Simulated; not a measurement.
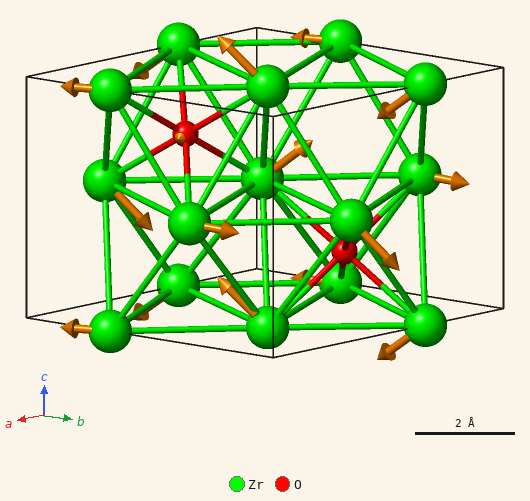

The lowest optical mode of crystalline Zr3O, space group P6₃22 (No. 182), at the zone centre. The orange arrows are the displacements of the atoms (eigenvector over the root of the mass), of arbitrary overall length and sign. The picture is a ball-and-stick view of the cell of the calculation, seen from a free direction.

All numbers below come from an electronic-structure code, DFT PBEsol, scalar-relativistic, plane waves, PAW.

Input file:
```yaml
crystal:
  lattice:
    - [5.5833920356, 0.0, 0.0]
    - [-2.7916960178, 4.8353593421, 0.0]
    - [0.0, 0.0, 5.1559330596]
  atoms:
    - { symbol: Zr, position: [0.3393912867, 0.0, 0.0] }
    - { symbol: Zr, position: [0.3393912867, 0.3393912867, 0.5] }
    - { symbol: Zr, position: [0.0, 0.3393912867, 0.0] }
    - { symbol: Zr, position: [0.6606087133, 0.0, 0.5] }
    - { symbol: Zr, position: [0.6606087133, 0.6606087133, 0.0] }
    - { symbol: Zr, position: [0.0, 0.6606087133, 0.5] }
    - { symbol: O, position: [0.3333333333, 0.6666666667, 0.25] }
    - { symbol: O, position: [0.6666666667, 0.3333333333, 0.75] }
basis:
  ecutwfc: 420
kpoints:
  mp_grid: { grid: [12, 12, 8] }
hamiltonian:
  xc: pbesol
scf:
  occupations: { method: gaussian, width: 0.15 }
output:
  eigenvalues: true
phonons:
  method: fd
  supercell: [1, 1, 1]
  amplitude: 0.02
  eigenvectors: true
  dielectric: false
```

Launched with:
```bash
dft run input.yaml --threads 2 --pin off --max-ram 5120MiB --backend cpu --events-out ev --progress --plain --runs-dir out
```

**Is this crystal at a minimum with respect to the drawn distortion?**

Yes: this softest mode has a real frequency, and so have all others here. That speaks for this wave vector alone: the rest of the zone wasn't checked in this run. This is the E₂ mode (doubly degenerate; one member of the set is drawn) at 99 cm⁻¹, the lowest optical level, Raman-active by symmetry. Atoms of one kind move against one another, with no net shift of any sublattice.

The PBEsol phonon run behind this needed 5.5 min of wall time on 2 threads of Intel Xeon 6975P-C (Granite Rapids), with a peak memory of 2.8 GiB. The host was shared with other jobs. The program was a development build.
